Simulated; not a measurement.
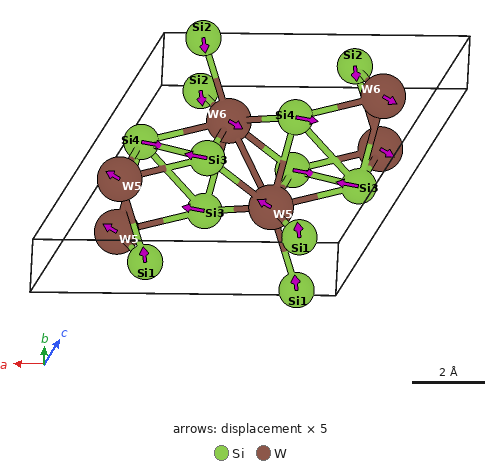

A relaxation of solid Si₂W (a generated structure, set up in C2/m) (coarse preliminary run). The starting structure is drawn; purple arrows show the displacements (the part carried along by the change of the cell is left out), 5 times their true length.

Style: ball-and-stick. Shown: the conventional cell (2 times the calculation's cell), from a free direction. Lengths and directions refer to the drawn axes.

Case: P → Si on all its sites, cell and atoms relaxed.

All numbers below come from DFT PBEsol, scalar-relativistic, plane waves, PAW. (plane-wave cutoff 420 eV; k-point mesh 6 × 6 × 4; occupations gaussian; smearing width 0.1 eV; no spin polarisation; cell and atoms relaxed; force threshold 0.05 eV/Å; at most 60 steps)

Question: Atoms of which element are displaced furthest, and by how much?

Answer: Silicon: up to 0.13 Å, against 0.10 Å for tungsten.

Question: What did the optimiser do to the structure, and how much energy did it gain?

Answer: After 7 accepted moves (8 points after the start) the energy has fallen by 0.898 eV per cell of the calculation. Largest force component: 2 eV/Å at the start, 0.043 eV/Å at the end. Pressure: 6.07 GPa at the start and 0.12 GPa at the end. At 1 point the geometry stayed and the basis and grid were re-selected for the new cell (energy shift of 4.8 meV per cell of the calculation at most each time). The largest moves relative to the cell, 0.13 Å, are those of Si3 and Si4. Si4 goes roughly along −a. Largest moves by element: Si 0.13 Å, W 0.10 Å. The drawn cell changes as follows: a 8.576 → 8.988 Å (+4.8 %), b 3.192 → 2.834 Å (−11.2 %), c 7.556 → 7.730 Å (+2.3 %), β 119.2° → 113.9°; the volume changes by −0.3 %. Among the contacts that change: W5–W5 3.192 → 2.834 Å, Si1–Si1 3.192 → 2.834 Å, Si1–Si2 2.219 → 2.432 Å, W5–W6 2.965 → 3.138 Å. Among the angles between lasting bonds that change: Si2–Si1–W6 114.1° → 101.0°, W5–Si1–W5 79.2° → 67.2°, Si2–Si1–W5 113.7° → 124.4°. The space group stays C2/m (No. 12).

The PBEsol cell relaxation behind this (6 atoms in its input) took 59 s of wall time on one thread of Arm Neoverse V2, with a peak memory of 0.42 GiB. Launch command: `dft run input.yaml --threads 1 --pin off --max-ram 2560MiB --backend cpu --events-out ev --progress --plain --runs-dir out`. The host was shared with other jobs. The program was a development build.
